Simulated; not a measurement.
Si₃₀P (cell with a defect)

```
P Si
1.0
     0.00000   -6.67061    6.36502
     0.00000    6.67061    6.36502
    -7.70256    0.00000   -6.36502
P Si
1 30
Cartesian
  -5.7769 1.0644 -0.3773
  -1.7820 -1.1177 6.7703
  -3.9173 2.2483 0.3527
  -3.8655 2.2183 6.7737
  -5.7769 -1.0991 6.7787
  -7.6884 -4.4523 0.4087
  -7.6366 2.2484 0.3527
  -2.0693 -1.1177 0.4053
  -3.8636 -2.2180 3.5715
  -7.6902 -2.2180 3.5714
  -1.9420 1.1155 3.5714
  -1.9092 1.1155 9.9364
  -3.8807 4.4378 3.6248
  -5.7769 1.1556 -2.7041
  -5.7769 1.0490 3.5374
  -7.6731 -2.2329 -2.7403
  -5.7769 -1.1527 2.6686
  -1.9311 -1.1175 9.1593
  -3.8832 2.2230 2.7547
  -3.8489 -4.4492 2.7977
  -5.7769 -1.0730 -3.5652
  -0.0024 2.2214 2.7976
  -7.6706 2.2230 2.7546
  -1.9202 -1.1175 2.7941
  -3.7988 -2.1954 5.9573
  -0.0525 4.4753 5.9573
  -1.8897 1.1185 5.9601
  -1.9616 1.1185 -0.4049
  -4.1111 -2.2215 -0.3475
  -5.7769 1.0834 5.9403
  -7.4428 -2.2214 -0.3476
```

Spin-polarised.

All numbers below come from DFT PBE, scalar-relativistic, plane waves, PAW.

Question: What can the converged valence pseudo-density and electron localisation function tell about the bonding?

Answer: Si–P (2.33 Å): ρ at the midpoint is about 0.6 e/Å³; the ELF peaks at about 0.90 between the atoms, as expected for a shared electron pair.
Si–Si (2.39 Å): the density is about 0.54 e/Å³ at the midpoint; the ELF peaks at about 0.95 between the atoms: localised, covalent bonding.
Si–Si (2.40 Å): the density is about 0.53 e/Å³ at the midpoint; the ELF peaks at about 0.95 between the atoms, as expected for localised, covalent bonding.

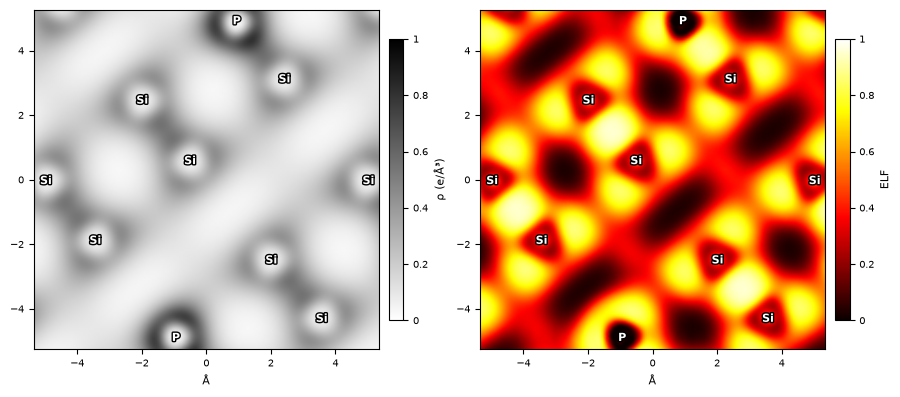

Computed valence pseudo-density and electron localisation function on the (11̄0) plane of the calculation cell, in this order. 

Core electrons are frozen (PAW), and the valence fields are smoothed inside the atomic spheres.

The PBE relaxation behind this (31 atoms in its input) took 3 min on 4 threads of Arm Neoverse V1, with a peak memory of 1.5 GiB. The command was `dft run input.yaml --threads 4 --pin off --max-ram 10240MiB --backend cpu --events-out ev --progress --plain --runs-dir out`. The host was shared with other jobs. The program was a development build.
